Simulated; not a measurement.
Input

```
crystal:
  lattice:
    - [4.2535124947, 0.0, 0.0]
    - [0.0, 4.2535124947, 0.0]
    - [0.0, 0.0, 4.3603846679]
  atoms:
    - { symbol: Cs, position: [0.5, 0.5, 0.5] }
    - { symbol: Au, position: [0.0, 0.0, 0.0] }
basis:
  ecutwfc: 500
kpoints:
  mp_grid: { grid: [6, 6, 6] }
hamiltonian:
  xc: r2scan
scf:
  occupations: { method: gaussian, width: 0.02 }
output:
  forces: true
  stress: true
  eigenvalues: true
  write_density: true
  write_potential: true
  elf: true
  volumetric_format: npy
relax:
  adjacent_minimum: "off"
  f_tol: 0.008
  max_steps: 40
  cell: { stress_tol: 0.015, fix: [c, angles] }
```

Command:

```sh
dft run input.yaml --threads 1 --pin off --max-ram 2560MiB --backend cpu --events-out ev --progress --plain --runs-dir out
```

Below, planes, directions and counts refer to the conventional cell (a = 4.25 Å, b = 4.25 Å, c = 4.36 Å, α = 90.00°, β = 90.00°, γ = 90.00°).

Space group P4/mmm; changed on purpose from its base cell (uniaxial strain along c, a, b and atoms relaxed: +2.0 %).

These are results of DFT r2SCAN, scalar-relativistic, plane waves, PAW, not measurements.

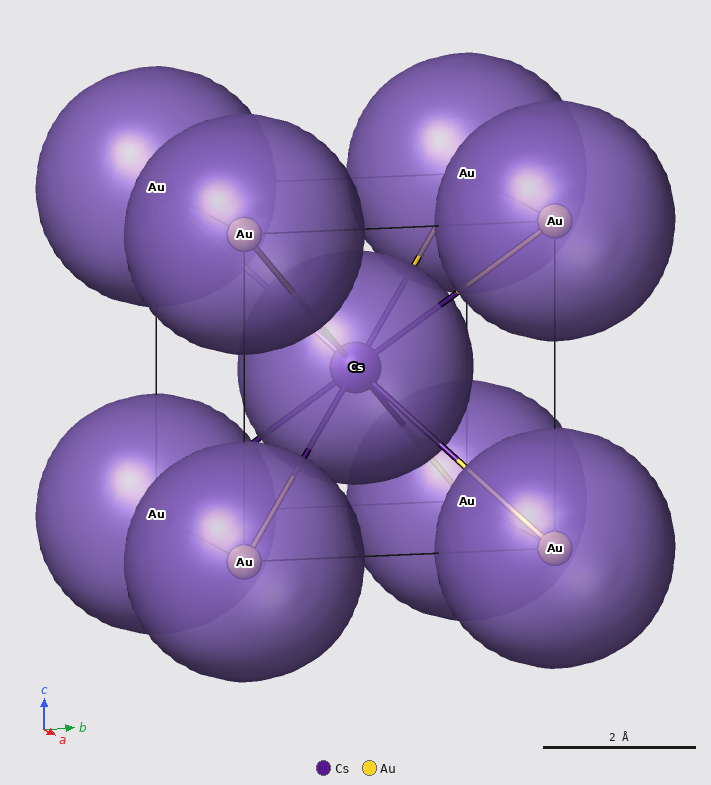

CsAu. Isosurface of the valence pseudo-density at 0.1 e/Å³ (purple), seen slightly off an axis. Sticks mark near contacts.

The density is the valence pseudo-density of a PAW calculation; it isn't the true density close to the nuclei.

### Which contacts does the surface bridge?

At this value the density breaks into separate islands; it holds about 90 % of the electrons treated as valence (semicore included). It bridges none of the near contacts. It is pinched off along the sampled Cs–Au (3.71 Å), Cs–Cs (4.25 Å) and Cs–Cs (4.36 Å) contacts. On the grid the lowest density along these lines, outside the cores, is 0.07 e/Å³ (Cs–Au, 3.71 Å), 0.02 e/Å³ (Cs–Cs, 4.25 Å) and 0.02 e/Å³ (Cs–Cs, 4.36 Å).

### Does the calculation give a band gap?

It is gapped, with a Kohn–Sham gap of 1.3 eV on the k-point mesh (the band edges may lie off the mesh, which would make the gap smaller).

The r2SCAN cell relaxation behind this (2 atoms in its input) took 29 s of wall time on one thread of Arm Neoverse V2, with a peak memory of 0.53 GiB. The host was shared, so the time is rough. The program was a development build.
